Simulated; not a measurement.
Single-point calculation of HfO₂

System: HfO₂ (9 atoms in the cell).
Method: DFT, PBE, plane waves, PAW, Ueff = 20 eV on Hf d, no spin polarisation.

The structure derives from an entry of the Crystallography Open Database. Some settings of this run were made unusual or wrong on purpose. Figures and captions count atoms from 1; the log counts them from 0 in places.

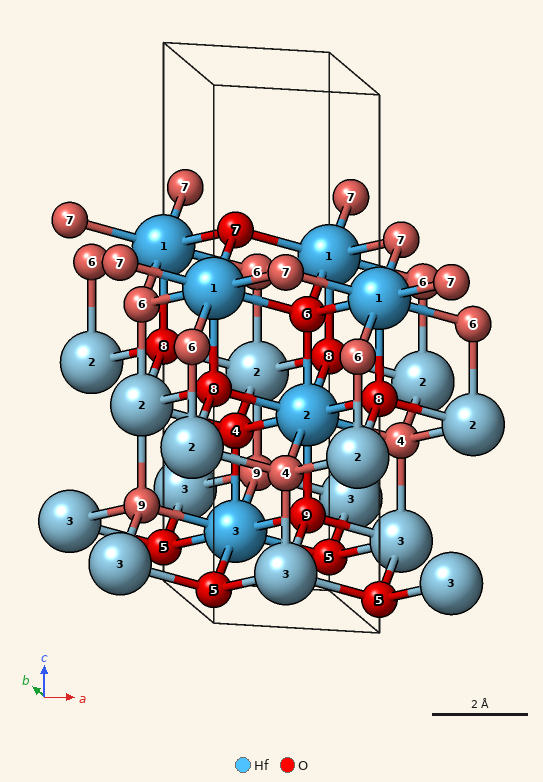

Figure 1. The input geometry (ball-and-stick view of the cell of the calculation, set on other vectors, seen slightly off an axis; neighbours outside the cell are drawn fainter; atoms are numbered from 1 in the order of the input). An atom can appear more than once, as a periodic image.

### Outcome

| quantity | value |
| --- | --- |
| outcome | converged |
| space group (tolerance 0.01 Å) | P-3m1 (164) |
| electrons treated | 114 |
| free energy | −50544.0352 eV |
| Fermi energy | 13.389 eV |
| gap on the k-point mesh | 3.57 eV |
| pressure | 21.83 GPa |
| largest force (length of the vector) | 1.565 eV/Å |
| hardware | 2 threads of Intel Xeon @ 2.90GHz (Ice Lake), 192 GiB of memory available, shared host |
| wall time | 11 s (CPU time 20 s) |
| peak memory | 0.63 GiB |

### Diagnosis

A setting was made wrong on purpose: an enormous or negative U (`hamiltonian.hubbard`). Such a U lies far outside the physical range. The run converged all the same; its numbers are those of the faulty input and shouldn't be used.

### The input
```yaml
crystal:
  lattice:
    - [2.5488057606, -2.5488057606, 0.0]
    - [2.5488057606, 0.0, -2.5488057606]
    - [6.8296623288, 6.8296623288, 6.8296623288]
  atoms:
    - { symbol: Hf, position: [0.0, 0.0, 0.6220065293] }
    - { symbol: Hf, position: [0.3333333333, 0.3333333333, 0.3732088935] }
    - { symbol: Hf, position: [0.6666666667, 0.6666666667, 0.1244112578] }
    - { symbol: O, position: [0.6666666667, 0.6666666667, 0.3110094846] }
    - { symbol: O, position: [1.0, 0.0, 0.0622118488] }
    - { symbol: O, position: [0.3333333333, 0.3333333333, 0.5598071203] }
    - { symbol: O, position: [0.6666666667, 0.6666666667, 0.6842059382] }
    - { symbol: O, position: [1.0, 1.0, 0.4354083025] }
    - { symbol: O, position: [0.3333333333, 0.3333333333, 0.1866106667] }
basis:
  ecutwfc: 420
kpoints:
  mp_grid: { grid: [7, 7, 3] }
hamiltonian:
  xc: pbe
  hubbard: { sites: [{ species: Hf, l: d, u_eff: 20.0 }] }
scf:
  occupations: { method: gaussian, width: 0.05 }
  max_iter: 50
output:
  forces: true
  eigenvalues: true
  stress: true
```

Launched with:
```bash
dft run input.yaml --threads 2 --pin off --max-ram 5120MiB --backend cpu --events-out ev --progress --plain --runs-dir out
```

### The program's output
```
Hf: projections on atomic orbitals take those of the free atom [Kr 4d10] 4f14 5s2 5p6 5d2 6s2, of charge +0.00 (hamiltonian.pseudopotentials.projection_atoms); the dataset's partial waves leave at most 4.9e-5 of an orbital's norm unspanned inside its sphere
O: projections on atomic orbitals take those of the free atom [He] 2s2 2p4, of charge +0.00 (hamiltonian.pseudopotentials.projection_atoms); the dataset's partial waves leave at most 1.9e-8 of an orbital's norm unspanned inside its sphere
Engine: dft, x86_64-unknown-linux-gnu
Pseudopotentials: kind: paw
Pseudopotential: Hf, paw, valence charge 26, recommended cutoff 420 eV (normal), Hf.paw
Pseudopotential: O, paw, valence charge 6, recommended cutoff 420 eV (normal), O.paw
Functional definition: PBE
  parameter kappa = 0.804
  parameter beta = 0.06672455060314922
  exchange = pbe_x(kappa = kappa, mu = beta*pi^2/3)
  correlation = pbe_c(beta = beta)
Crystal: 9 atoms, lattice volume = 133.105 Å³
Basis set: ecut = 420 eV, 2571 PW (Γ), exchange–correlation on 50×50×160 points (8 copies of the dense FFT grid, shifted against one another)
Bands: 69, of which v1, the nominal top of the filled ones, is band 57 counted from 1 (56 counted from 0)
Symmetry: 12 space group operations
Space group: P-3m1 (ITA 164), of the structure as read, at distance tolerance 5.1e-5 Å
k-points: 20 of 147
Non-local potential: Hf, projectors of the file, l = 0: 3, l = 1: 2, l = 2: 2, l = 3: 3
Non-local potential: O, projectors of the file, l = 0: 2, l = 1: 2, l = 2: 1
PAW form: soft (Blöchl's): semilocal exchange-correlation on the pseudo side does not see the compensation charge
PAW one-centre angular grid: Hf, 590 points (default); XC on 64 Gauss nodes
PAW one-centre angular grid: O, 110 points (default); XC on 64 Gauss nodes
Initial density: superposition of atomic densities (chi_scale 0.1, normalization cell, long waves of neutral atoms under a Hubbard term (reshape's long-wave potential 0.12 eV rms, cloud 2.41 Å wide))
Initial wavefunctions: pseudopotential atomic-orbital guess
Functional: x = pbe(κ = 0.804, μ = 0.2195149727645171), c = pbe(β = 0.06672455060314922)
SCF iter   1: F=—  HF=-50543.860447 eV  |F-HF|=—  |Δ(HF+E_count)|=         —  Δρ=9.17e-2  dr2=1.08e1  ethr=3.10e-3  ⟨swp⟩=6.3  Hψ=4672  notcnv=0  defer=7
preconditioner: auto → Resta (q_TF=auto, 2.659 Å⁻¹)  ε∞=3.2  [insulator: Δε(μ)=4.980 eV  Ē_g=22.518 eV  σ=0.050 eV  W_gap=1.00  n_scr=52 (ndim 8)  ℏωp=33.4 eV  f_vac=0.211  D(μ)=0.00/eV (n_scr^D=0)  ε∞_Penn≈3.2]
SCF iter   2: F=—  HF=-50543.349444 eV  |F-HF|=—  |Δ(HF+E_count)|=   5.11e-1  Δρ=4.37e-2  dr2=1.62e0  ethr=3.10e-3  ⟨swp⟩=3.2  Hψ=2689  notcnv=0  defer=143
SCF iter   3: F=—  HF=-50543.918787 eV  |F-HF|=—  |Δ(HF+E_count)|=   5.69e-1  Δρ=1.55e-2  dr2=3.39e-1  ethr=1.42e-3  ⟨swp⟩=3.7  Hψ=2493  notcnv=0  defer=141
SCF iter   4: F=—  HF=-50544.019344 eV  |F-HF|=—  |Δ(HF+E_count)|=   1.01e-1  Δρ=4.06e-3  dr2=1.71e-2  ethr=2.98e-4  ⟨swp⟩=4.0  Hψ=2670  notcnv=0  defer=141
SCF iter   5: F=—  HF=-50544.035165 eV  |F-HF|=—  |Δ(HF+E_count)|=   1.58e-2  Δρ=2.80e-3  dr2=8.53e-3  ethr=1.50e-5  ⟨swp⟩=3.6  Hψ=2990  notcnv=0  defer=140
SCF iter   6: F=—  HF=-50544.034614 eV  |F-HF|=—  |Δ(HF+E_count)|=   5.51e-4  Δρ=5.14e-4  dr2=4.05e-4  ethr=7.48e-6  ⟨swp⟩=2.8  Hψ=2329  notcnv=0  defer=139
SCF iter   7: F=—  HF=-50544.035215 eV  |F-HF|=—  |Δ(HF+E_count)|=   6.01e-4  Δρ=3.65e-4  dr2=1.49e-4  ethr=3.55e-7  ⟨swp⟩=2.9  Hψ=2490  notcnv=0  defer=139
SCF iter   8: F=—  HF=-50544.035211 eV  |F-HF|=—  |Δ(HF+E_count)|=   3.91e-6  Δρ=1.50e-4  dr2=1.70e-5  ethr=1.31e-7  ⟨swp⟩=2.0  Hψ=2340  notcnv=0  defer=139
SCF iter   9: F=—  HF=-50544.035216 eV  |F-HF|=—  |Δ(HF+E_count)|=   5.34e-6  Δρ=3.86e-5  dr2=1.82e-6  ethr=1.49e-8  ⟨swp⟩=2.0  Hψ=2436  notcnv=0  defer=139
SCF iter  10: F=—  HF=-50544.035220 eV  |F-HF|=—  |Δ(HF+E_count)|=   3.58e-6  Δρ=2.76e-5  dr2=7.73e-7  ethr=1.60e-9  ⟨swp⟩=3.0  Hψ=2602  notcnv=0  defer=139
SCF iter  11: F=—  HF=-50544.035220 eV  |F-HF|=—  |Δ(HF+E_count)|=   9.93e-8  Δρ=1.41e-5  dr2=1.98e-7  ethr=6.78e-10  ⟨swp⟩=3.0  Hψ=2450  notcnv=0  defer=139
SCF iter  12: F=-50544.035220 eV  HF=-50544.035220 eV  |F-HF|=1.97e-8  |Δ(HF+E_count)|=   3.10e-8  Δρ=2.99e-6  dr2=1.29e-8  ethr=8.77e-11  ⟨swp⟩=17.1  Hψ=7901  notcnv=0
SCF 1 converged in 12 iterations: F = -50544.035220 eV  dr2 = 1.29e-8
  greatest PAW one-centre occupation: 1.000 electrons in one spin orbital (limit 2), on the Hf atom at site 2 (counted from 0), in its partial waves of l = 0
```

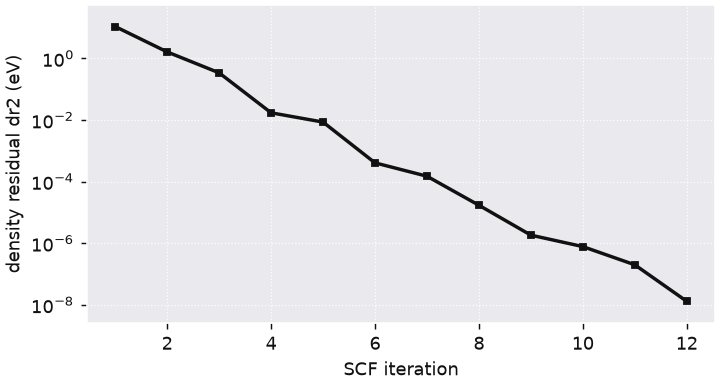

Figure 2. Convergence of the self-consistent field: density residual dr2 against the SCF iteration. The residual falls at every step.

```
SCF converged after 12 iterations
Free energy (F): -50544.035220 eV
Harris-Foulkes:  -50544.035220 eV  (|F-HF|=1.97e-8)
Internal energy: -50544.035220 eV  (E = F + TS)
E sigma→0 (E₀):  -50544.035220 eV
Fermi energy:    13.389119 eV
--- Per-component energies (eV) ---
  E_band       = -541.264789
  E_kinetic    = 2318.571976
  E_local      = -33112.361575  (includes V_loc(G=0)·N_el)
  E_nonlocal   = -3439.007726
  E_hartree    = 15484.024736
  E_xc         = -1344.943692
  E_vxc        = -1365.092731  (∫ρ·V_xc dr)
  E_hubbard    = 29.068416  (on-site DFT+U / exact-exchange correction)
  E_vhub       = 24.129785  (the Hubbard potential's part of the band-sum identity)
  E_paw        = -21729.653053  (= ΣΔE_a)
  E_vpaw       = 4064.430090  (= ΣTr[D̂ρ^β])
  E_aug_tail   = 0.015331  (compensation charges beyond the density's cutoff)
  E_ewald      = -8749.749634
  E_smearing   = -0.000000  (= −TS)
  E_closure    = 0.000000  (closes the sum)
  Σ components = -50544.035220   (vs F -50544.035220, Δ=0.00e0)
--- Forces (eV/Å), atoms counted from 1 ---
  atom   1  Hf     0.75537785     0.75537785     0.75537785
  atom   2  Hf     0.00000000     0.00000000     0.00000000
  atom   3  Hf    -0.75537785    -0.75537785    -0.75537785
  atom   4  O     -0.09047970    -0.09047970    -0.09047970
  atom   5  O     -0.90333915    -0.90333915    -0.90333915
  atom   6  O     -0.16563422    -0.16563422    -0.16563422
  atom   7  O      0.90333915     0.90333915     0.90333915
  atom   8  O      0.09047970     0.09047970     0.09047970
  atom   9  O      0.16563422     0.16563422     0.16563422
  max |Σ_I F_I| component: 3.61e-16 eV/Å
--- Stress (GPa, compression-positive) ---
       21.827088       0.036489       0.036489
        0.036489      21.827088       0.036489
        0.036489       0.036489      21.827088
  P = ⅓ Tr σ = 21.8271 GPa (218.271 kbar)
--- Band table (eV; the first three rows and the last of 20) ---
  k-point 0: bands = ["-53.0208", "-53.0123", "-52.7456", "-21.7043", "-21.6738", "-21.3194", "-21.3194", "-21.3173", "-21.3173", "-21.2807", "-21.1835", "-21.1835", "-7.0698", "-6.0984", "-4.8938", "-4.5126", "-4.2395", "-4.1999", "-2.9611", "-2.9611", "-2.9609", "-2.9609", "-2.9593", "-2.9590", "-2.9385", "-2.9385", "-2.9382", "-2.9382", "-2.8490", "-2.8490", "-2.6886", "-2.6756", "-2.6756", "-2.6430", "-2.6430", "-2.6354", "-2.5777", "-2.5174", "-2.2826", "7.7746", "7.7746", "7.8592", "8.3223", "8.3223", "8.3904", "8.6146", "8.7616", "8.7616", "9.7479", "10.0781", "10.0781", "10.3746", "10.6472", "10.8233", "10.8233", "10.9970", "10.9970", "15.1745", "16.5885", "17.5610", "19.4353", "19.5574", "20.8834", "21.7434", "22.0774", "22.0774", "22.1909", "22.1909", "22.2979"]
  k-point 1: bands = ["-53.0210", "-53.0140", "-52.7437", "-21.7042", "-21.6737", "-21.3194", "-21.3194", "-21.3173", "-21.3173", "-21.2806", "-21.1835", "-21.1835", "-7.0697", "-6.0997", "-4.8639", "-4.5401", "-4.2474", "-4.1968", "-2.9611", "-2.9611", "-2.9609", "-2.9609", "-2.9593", "-2.9590", "-2.9385", "-2.9385", "-2.9382", "-2.9382", "-2.8491", "-2.8490", "-2.6892", "-2.6756", "-2.6756", "-2.6429", "-2.6429", "-2.6354", "-2.5806", "-2.5166", "-2.2821", "7.7748", "7.7748", "7.9110", "8.3220", "8.3220", "8.3343", "8.6114", "8.7616", "8.7616", "9.7569", "10.0772", "10.0772", "10.4083", "10.6109", "10.8244", "10.8244", "10.9963", "10.9963", "15.3767", "16.0540", "18.2080", "19.1484", "19.5455", "20.6534", "22.0770", "22.0770", "22.1903", "22.1903", "22.2997", "22.2997"]
  k-point 2: bands = ["-53.0276", "-53.0183", "-52.7503", "-21.6798", "-21.6637", "-21.3667", "-21.3550", "-21.3272", "-21.3249", "-21.2613", "-21.2219", "-21.1911", "-6.8376", "-5.9059", "-4.8141", "-4.4589", "-4.1183", "-4.0983", "-2.9613", "-2.9611", "-2.9604", "-2.9589", "-2.9568", "-2.9555", "-2.9366", "-2.9363", "-2.9330", "-2.9326", "-2.8530", "-2.8530", "-2.6927", "-2.6735", "-2.6690", "-2.6452", "-2.6435", "-2.6393", "-2.5882", "-2.5519", "-2.3360", "7.5628", "7.7812", "7.8080", "8.0270", "8.1657", "8.3573", "8.6929", "8.8891", "9.1132", "9.4938", "10.0216", "10.0779", "10.5116", "10.7516", "10.8039", "10.8973", "10.9805", "11.0043", "15.8526", "17.0215", "17.8114", "19.6510", "19.6840", "21.1723", "21.3991", "21.9421", "22.1489", "22.1801", "22.2065", "22.2848"]
  k-point 19: bands = ["-53.0226", "-53.0172", "-52.7590", "-21.6386", "-21.6301", "-21.4864", "-21.4697", "-21.4132", "-21.4079", "-21.3336", "-21.2737", "-21.2374", "-4.9488", "-4.7039", "-4.5095", "-4.4893", "-3.6838", "-3.6803", "-2.9652", "-2.9627", "-2.9596", "-2.9595", "-2.9542", "-2.9522", "-2.9021", "-2.8991", "-2.8742", "-2.8736", "-2.8714", "-2.8676", "-2.8191", "-2.8187", "-2.6612", "-2.6609", "-2.6523", "-2.6488", "-2.6303", "-2.6144", "-2.5955", "6.3110", "6.8487", "6.9864", "7.7312", "7.7365", "8.4449", "8.6438", "9.0138", "9.2879", "9.8155", "9.9352", "10.1293", "10.5631", "10.6553", "10.8449", "11.0936", "11.3271", "11.3356", "18.9767", "19.7828", "20.2014", "20.2797", "20.6569", "20.9396", "21.0555", "21.2445", "21.3131", "21.4465", "21.4938", "21.7439"]
Occupation matrices written to [file]
```
